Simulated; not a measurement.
# Two runs on YbZnSn

System: YbZnSn (P6₃mc, 6 atoms in the cell).
Method of run A: DFT, r2SCAN, plane waves, PAW, Ueff = 6 eV on Yb f, no spin polarisation.

The structure derives from an entry of the Crystallography Open Database. Text and figures count atoms from 1; the logs count them from 0 in places.

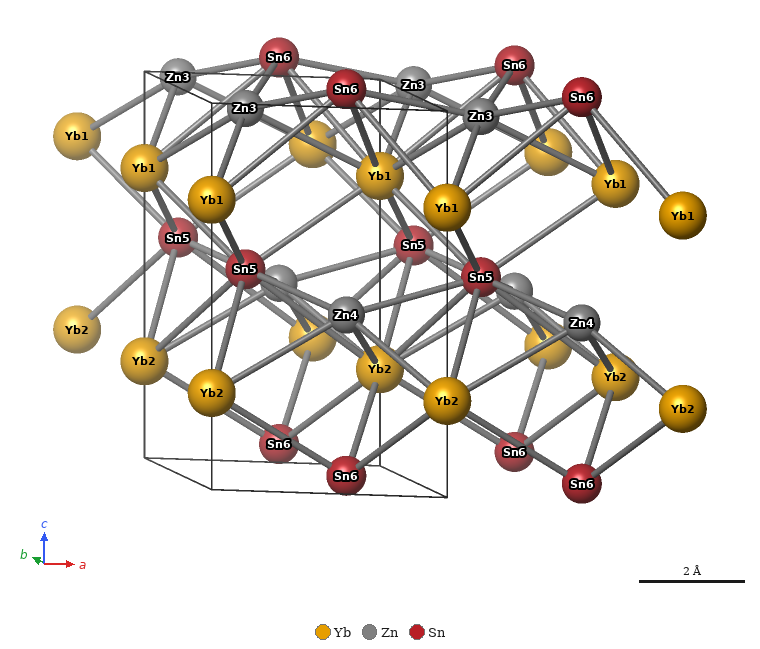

**Figure 1.** The input geometry (ball-and-stick view of the reduced cell, repeated 2 × 2 × 1, seen slightly off an axis; atoms are numbered from 1 in the order of the input).

## Input, run A
```yaml
crystal:
  lattice:
    - [2.320444, 4.019126, 0.0]
    - [-2.320444, 4.019126, 0.0]
    - [0.0, 0.0, 7.462957]
  atoms:
    - { symbol: Yb, position: [0.0, 0.0, 0.25] }
    - { symbol: Yb, position: [0.0, 0.0, 0.75] }
    - { symbol: Zn, position: [0.3333, 0.3334, 0.0619] }
    - { symbol: Zn, position: [0.6666, 0.6667, 0.5619] }
    - { symbol: Sn, position: [0.3333, 0.3334, 0.4778] }
    - { symbol: Sn, position: [0.6666, 0.6667, 0.9778] }
  symmetry: { tolerance: 0.0003 }
kpoints:
  mp_grid: { grid: [5, 5, 3], shift: [0, 0, 0] }
magnetization:
  spin_polarized: false
scf:
  occupations: { method: fermi_dirac }
hamiltonian:
  pseudopotentials: { kind: paw }
  xc: r2scan
  hubbard: { sites: [{ species: Yb, l: f, u_eff: 6.0 }], double_counting: fll }
basis:
  ecutwfc: 500
output:
  forces: true
  stress: true
  eigenvalues: true
```

Launched with:
```bash
dft run input.yaml --threads 1 --pin off --max-ram 2560MiB --backend cpu --events-out ev --progress --plain --runs-dir out
```

Hardware: 1 thread of an x86-64 CPU, shared host.

## Output, shortened to warnings, some set-up lines, iterations and results (run A)
```
Warning: the atoms were moved onto the symmetric positions of the space group found under crystal.symmetry.tolerance 3.0e-4 (fractional; no operation is sought that the atoms, as they stand in a round, miss by more than twice it, and no atom is moved by as much as it), and the run uses the moved positions. Before a round's move an operation carried an atom to 3.09e-4 Å from where it should land, …
Basis set: ecut = 500 eV, 3561 PW (Γ), exchange–correlation on 144×144×240 points (64 copies of the dense FFT grid, shifted against one another)
Symmetry: 12 space group operations
k-points: 10 of 75 (time reversal used)
Initial density: superposition of atomic densities (chi_scale 0.1, normalization cell, long waves of neutral atoms under a Hubbard term (reshape's long-wave potential 0.00 eV rms, cloud 2.61 Å wide))
[...]
SCF iter   1: F=—  HF=-46343.698820 eV  |F-HF|=—  |Δ(HF+E_count)|=         —  Δρ=4.80e-2  dr2=3.11e0  dr2_τ=2.19e-2  ethr=3.10e-3  ⟨swp⟩=7.3  Hψ=2480  notcnv=0
SCF iter   2: F=—  HF=-46343.899712 eV  |F-HF|=—  |Δ(HF+E_count)|=   2.01e-1  Δρ=2.87e-2  dr2=6.97e-1  dr2_τ=6.30e-2  ethr=3.10e-3  ⟨swp⟩=4.0  Hψ=1530  notcnv=0  defer=16
SCF iter   3: F=—  HF=-46343.317637 eV  |F-HF|=—  |Δ(HF+E_count)|=   5.82e-1  Δρ=2.07e-2  dr2=5.88e-1  dr2_τ=4.06e-3  ethr=6.97e-4  ⟨swp⟩=3.6  Hψ=1540  notcnv=0  defer=15
SCF iter   4: F=—  HF=-46343.293982 eV  |F-HF|=—  |Δ(HF+E_count)|=   2.37e-2  Δρ=5.92e-3  dr2=3.93e-2  dr2_τ=1.36e-3  ethr=5.88e-4  ⟨swp⟩=3.9  Hψ=1379  notcnv=0  defer=15
SCF iter   5: F=—  HF=-46343.303987 eV  |F-HF|=—  |Δ(HF+E_count)|=   1.00e-2  Δρ=3.89e-3  dr2=1.69e-2  dr2_τ=2.26e-4  ethr=3.93e-5  ⟨swp⟩=2.0  Hψ=1145  notcnv=0  defer=15
SCF iter   6: F=—  HF=-46343.312266 eV  |F-HF|=—  |Δ(HF+E_count)|=   8.28e-3  Δρ=2.35e-3  dr2=6.51e-3  dr2_τ=8.35e-5  ethr=1.69e-5  ⟨swp⟩=2.0  Hψ=954  notcnv=0  defer=15
SCF iter   7: F=—  HF=-46343.310579 eV  |F-HF|=—  |Δ(HF+E_count)|=   1.69e-3  Δρ=7.73e-4  dr2=6.24e-4  dr2_τ=3.44e-6  ethr=6.51e-6  ⟨swp⟩=2.0  Hψ=994  notcnv=0  defer=15
SCF iter   8: F=—  HF=-46343.311095 eV  |F-HF|=—  |Δ(HF+E_count)|=   5.16e-4  Δρ=1.52e-4  dr2=5.26e-5  dr2_τ=2.81e-6  ethr=6.24e-7  ⟨swp⟩=2.1  Hψ=921  notcnv=0  defer=15
SCF iter   9: F=—  HF=-46343.311062 eV  |F-HF|=—  |Δ(HF+E_count)|=   3.25e-5  Δρ=7.03e-5  dr2=6.83e-6  dr2_τ=6.55e-7  ethr=5.26e-8  ⟨swp⟩=2.4  Hψ=1094  notcnv=0  defer=15
SCF iter  10: F=—  HF=-46343.311062 eV  |F-HF|=—  |Δ(HF+E_count)|=   3.36e-7  Δρ=2.59e-5  dr2=1.03e-6  dr2_τ=4.76e-9  ethr=6.83e-9  ⟨swp⟩=2.0  Hψ=1078  notcnv=0  defer=15
SCF iter  11: F=-46343.311062 eV  HF=-46343.311062 eV  |F-HF|=1.49e-8  |Δ(HF+E_count)|=   1.47e-7  Δρ=4.40e-6  dr2=2.86e-8  dr2_τ=8.62e-10  ethr=1.00e-10  ⟨swp⟩=11.5  Hψ=3996 …
SCF 1 converged in 11 iterations: F = -46343.311062 eV  dr2 = 2.86e-8
SCF converged after 11 iterations
Free energy (F): -46343.311062 eV
Harris-Foulkes:  -46343.311062 eV  (|F-HF|=1.49e-8)
Internal energy: -46343.277682 eV  (E = F + TS)
E sigma→0 (E₀):  -46343.294372 eV
Entropy (-TS):   -0.033380 eV (-5.563 meV/atom)
Fermi energy:    11.982248 eV
--- Per-component energies (eV) ---
  E_band       = -1.354189
  E_kinetic    = 1347.058229
  E_local      = -16895.562313  (includes V_loc(G=0)·N_el)
  E_nonlocal   = 2274.794680
  E_hartree    = 7704.267431
  E_xc         = -1318.524228
  E_vxc        = -775.130638  (∫ρ·V_xc dr)
  E_hubbard    = 0.313516  (on-site DFT+U / exact-exchange correction)
  E_vhub       = -83.057992  (the Hubbard potential's part of the band-sum identity)
  E_paw        = -26756.131940  (= ΣΔE_a)
  E_vpaw       = -1325.762409  (= ΣTr[D̂ρ^β])
  E_aug_tail   = -0.000099  (compensation charges beyond the density's cutoff)
  E_vtau       = 47.784422  (kinetic-family band-sum trace: ∫τ·v_τ [+ j·A + Jᵃ·Aᵃ] dr)
  E_ewald      = -12702.296773
  E_core_change = 2.803815  (= ΣΔE_core)
  E_smearing   = -0.033380  (= −TS)
  E_closure    = -0.000000  (closes the sum)
  Σ components = -46343.311062   (vs F -46343.311062, Δ=0.00e0)
--- Forces (eV/Å), atoms counted from 1 ---
  atom   1  Yb    -0.00000000     0.00000000     0.10887301
  atom   2  Yb     0.00000000    -0.00000000     0.10887301
  atom   3  Zn     0.00000000     0.00000000     0.07886572
  atom   4  Zn     0.00000000    -0.00000000     0.07886572
  atom   5  Sn     0.00000000     0.00000000    -0.18775005
  atom   6  Sn    -0.00000000     0.00000000    -0.18775005
  max |Σ_I F_I| component: 2.26e-5 eV/Å
--- Stress (GPa, compression-positive) ---
       -0.124067      -0.000000      -0.000000
       -0.000000      -0.124067      -0.000000
       -0.000000      -0.000000       0.251326
  P = ⅓ Tr σ = 0.0011 GPa (0.011 kbar)
Occupation matrices written to [file]
```

The input of run B differs as follows (lines with − go, lines with + come):
```diff
-  hubbard: { sites: [{ species: Yb, l: f, u_eff: 6.0 }], double_counting: fll }
```

What does this change do to the results?

The total energies belong to different models, so their difference says nothing on which is more stable or more accurate. The pressure goes from 0.00 to −1.07 GPa. The largest force goes from 0.188 to 0.032 eV/Å. The SCF takes 13 iterations against 11. The two runs start from different initial densities, which also moves the count.

## Output, shortened to warnings, some set-up lines, iterations and results (run B)
```
Warning: the atoms were moved onto the symmetric positions of the space group found under crystal.symmetry.tolerance 3.0e-4 (fractional; no operation is sought that the atoms, as they stand in a round, miss by more than twice it, and no atom is moved by as much as it), and the run uses the moved positions. Before a round's move an operation carried an atom to 3.09e-4 Å from where it should land, …
Basis set: ecut = 500 eV, 3561 PW (Γ), exchange–correlation on 144×144×240 points (64 copies of the dense FFT grid, shifted against one another)
Symmetry: 12 space group operations
k-points: 10 of 75 (time reversal used)
Initial density: superposition of atomic densities (neutral atoms: chi_scale 0, normalization atom), corrected by the library's trained network
[...]
SCF iter   1: F=—  HF=-46344.127910 eV  |F-HF|=—  |Δ(HF+E_count)|=         —  Δρ=3.00e-2  dr2=1.03e0  dr2_τ=1.57e-2  ethr=1.77e-3  ⟨swp⟩=7.6  Hψ=2534  notcnv=0  defer=1
SCF iter   2: F=—  HF=-46346.530947 eV  |F-HF|=—  |Δ(HF+E_count)|=    2.40e0  Δρ=2.05e-1  dr2=5.33e1  dr2_τ=3.03e-2  ethr=1.03e-3  ⟨swp⟩=5.0  Hψ=1585  notcnv=0  defer=16  …
SCF iter   3: F=—  HF=-46344.120663 eV  |F-HF|=—  |Δ(HF+E_count)|=    2.41e0  Δρ=2.18e-2  dr2=5.47e-1  dr2_τ=4.23e-3  ethr=1.03e-3  ⟨swp⟩=4.1  Hψ=1615  notcnv=0
SCF iter   4: F=—  HF=-46344.025346 eV  |F-HF|=—  |Δ(HF+E_count)|=   9.53e-2  Δρ=5.22e-3  dr2=3.14e-2  dr2_τ=4.79e-4  ethr=5.47e-4  ⟨swp⟩=2.4  Hψ=930  notcnv=0  defer=13
SCF iter   5: F=—  HF=-46344.023918 eV  |F-HF|=—  |Δ(HF+E_count)|=   1.43e-3  Δρ=1.87e-3  dr2=4.08e-3  dr2_τ=7.00e-5  ethr=3.14e-5  ⟨swp⟩=2.1  Hψ=1080  notcnv=0  defer=13
SCF iter   6: F=—  HF=-46344.023537 eV  |F-HF|=—  |Δ(HF+E_count)|=   3.81e-4  Δρ=1.61e-3  dr2=4.71e-3  dr2_τ=6.51e-6  ethr=4.08e-6  ⟨swp⟩=2.0  Hψ=798  notcnv=0  defer=13
SCF iter   7: F=—  HF=-46344.024512 eV  |F-HF|=—  |Δ(HF+E_count)|=   9.75e-4  Δρ=2.82e-3  dr2=1.08e-2  dr2_τ=5.84e-6  ethr=4.08e-6  ⟨swp⟩=2.4  Hψ=1086  notcnv=0  defer=13  …
SCF iter   8: F=—  HF=-46344.023774 eV  |F-HF|=—  |Δ(HF+E_count)|=   7.37e-4  Δρ=1.56e-3  dr2=3.28e-3  dr2_τ=1.24e-6  ethr=4.08e-6  ⟨swp⟩=1.0  Hψ=586  notcnv=0  defer=13
SCF iter   9: F=—  HF=-46344.023511 eV  |F-HF|=—  |Δ(HF+E_count)|=   2.63e-4  Δρ=7.11e-4  dr2=6.97e-4  dr2_τ=2.58e-7  ethr=3.28e-6  ⟨swp⟩=1.0  Hψ=586  notcnv=0  defer=13
SCF iter  10: F=—  HF=-46344.023453 eV  |F-HF|=—  |Δ(HF+E_count)|=   5.77e-5  Δρ=1.03e-4  dr2=1.17e-5  dr2_τ=5.82e-8  ethr=6.97e-7  ⟨swp⟩=2.0  Hψ=693  notcnv=0  defer=13
SCF iter  11: F=—  HF=-46344.023394 eV  |F-HF|=—  |Δ(HF+E_count)|=   5.96e-5  Δρ=5.24e-5  dr2=3.40e-6  dr2_τ=3.10e-8  ethr=1.17e-8  ⟨swp⟩=2.0  Hψ=1094  notcnv=0  defer=13
SCF iter  12: F=—  HF=-46344.023393 eV  |F-HF|=—  |Δ(HF+E_count)|=   3.55e-7  Δρ=1.32e-5  dr2=2.39e-7  dr2_τ=4.23e-9  ethr=3.40e-9  ⟨swp⟩=2.8  Hψ=1097  notcnv=0  defer=13
SCF iter  13: F=-46344.023393 eV  HF=-46344.023393 eV  |F-HF|=5.46e-8  |Δ(HF+E_count)|=   4.79e-8  Δρ=3.67e-6  dr2=1.96e-8  dr2_τ=2.14e-10  ethr=1.00e-10  ⟨swp⟩=10.6  Hψ=3255 …
SCF 1 converged in 13 iterations: F = -46344.023393 eV  dr2 = 1.96e-8
SCF converged after 13 iterations
Free energy (F): -46344.023393 eV
Harris-Foulkes:  -46344.023393 eV  (|F-HF|=5.46e-8)
Internal energy: -46343.857091 eV  (E = F + TS)
E sigma→0 (E₀):  -46343.940242 eV
Entropy (-TS):   -0.166303 eV (-27.717 meV/atom)
Fermi energy:    12.267083 eV
--- Per-component energies (eV) ---
  E_band       = 35.259974
  E_kinetic    = 1352.278817
  E_local      = -16828.829299  (includes V_loc(G=0)·N_el)
  E_nonlocal   = 2244.987650
  E_hartree    = 7647.320807
  E_xc         = -1322.162477
  E_vxc        = -780.396679  (∫ρ·V_xc dr)
  E_paw        = -26737.959532  (= ΣΔE_a)
  E_vpaw       = -1295.582708  (= ΣTr[D̂ρ^β])
  E_aug_tail   = -0.000099  (compensation charges beyond the density's cutoff)
  E_vtau       = 48.146848  (kinetic-family band-sum trace: ∫τ·v_τ [+ j·A + Jᵃ·Aᵃ] dr)
  E_ewald      = -12702.296773
  E_core_change = 2.803815  (= ΣΔE_core)
  E_smearing   = -0.166303  (= −TS)
  E_closure    = 0.000000  (closes the sum)
  Σ components = -46344.023393   (vs F -46344.023393, Δ=0.00e0)
--- Forces (eV/Å), atoms counted from 1 ---
  atom   1  Yb     0.00000000     0.00000000     0.03240626
  atom   2  Yb    -0.00000000    -0.00000000     0.03240626
  atom   3  Zn     0.00000000     0.00000000    -0.00227951
  atom   4  Zn    -0.00000000     0.00000000    -0.00227951
  atom   5  Sn     0.00000000     0.00000000    -0.03013563
  atom   6  Sn     0.00000000    -0.00000000    -0.03013563
  max |Σ_I F_I| component: 1.78e-5 eV/Å
--- Stress (GPa, compression-positive) ---
       -0.805482      -0.000000      -0.000000
       -0.000000      -0.805482      -0.000000
       -0.000000      -0.000000      -1.592846
  P = ⅓ Tr σ = -1.0679 GPa (-10.679 kbar)
```

## The two runs side by side

| quantity | run A | run B |
| --- | --- | --- |
| outcome | converged | converged |
| free energy per atom (eV) | −7723.8852 | −7724.0039 |
| energy per atom, smearing taken to zero (eV) | −7723.8824 | −7723.9900 |
| pressure (GPa) | 0.00 | −1.07 |
| largest force (eV/Å) | 0.188 | 0.032 |
| SCF iterations | 11 | 13 |
| irreducible k-points | 10 | 10 |
| plane waves at Γ | 3561 | 3561 |
| wall time (shared host) | 20 s | 14 s |

For both runs: Warnings: the structure was made exactly symmetric. For run A: DFT+U on an f shell has many self-consistent states, and spin–orbit coupling is left out here.
